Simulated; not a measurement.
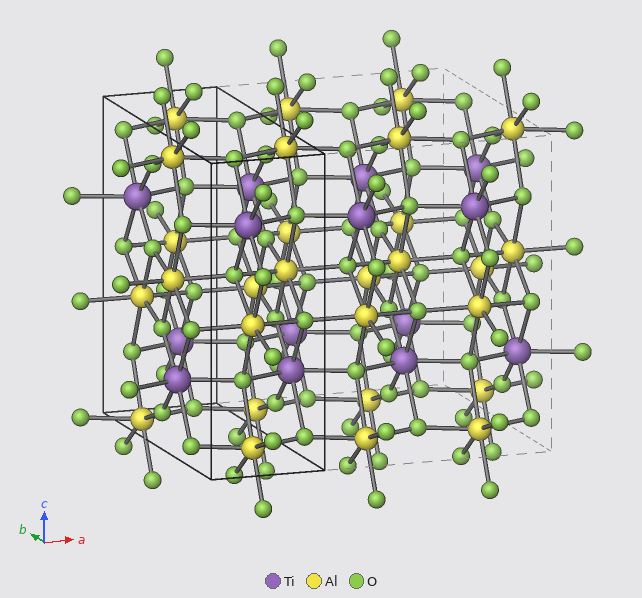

This ball-and-stick model is shown from a general direction. The conventional unit cell (solid box) is repeated to 3×1×1 cells. Some neighbours outside the box are added.

The cell is given by a = 3.592 Å, b = 9.343 Å, c = 9.666 Å, α = 90.00°, β = 90.00°, γ = 90.00°.

Counted as bonded: Al–O up to 2.33 Å, O–Ti up to 2.45 Å (cut-off distances).

The composition is TiAl2O5.

> To which lattice type does it belong?

Base-centred orthorhombic.

> How is Al coordinated?

Six O at about 1.8 to 2.1 Å. Not all metal-metal contacts are counted.

> What lies around Ti?

Each Ti has six O at about 1.8 to 2.1 Å. Not all metal-metal contacts are counted.

> What kind of network do the bonds form?

The bonds build a three-dimensional framework.

Source of the structure: a structure listed in the Materials Project. Earlier steps of the study may have refined or changed the cell and positions. The program was used for an electronic-structure calculation on it.

At this level of theory the cell isn't at rest (compressed, at 6 GPa), so its distances can differ from those at equilibrium, the more so the softer the solid.

Time and hardware: the run behind this (16 atoms in its input) took 22 s of wall time on one thread of AMD EPYC 7R43 (Zen 3). The command was `dft run input.yaml --threads 1 --pin off --max-ram 2560MiB --backend cpu --events-out ev --progress --plain --runs-dir out`. The host was shared with other jobs. The program was a development build.
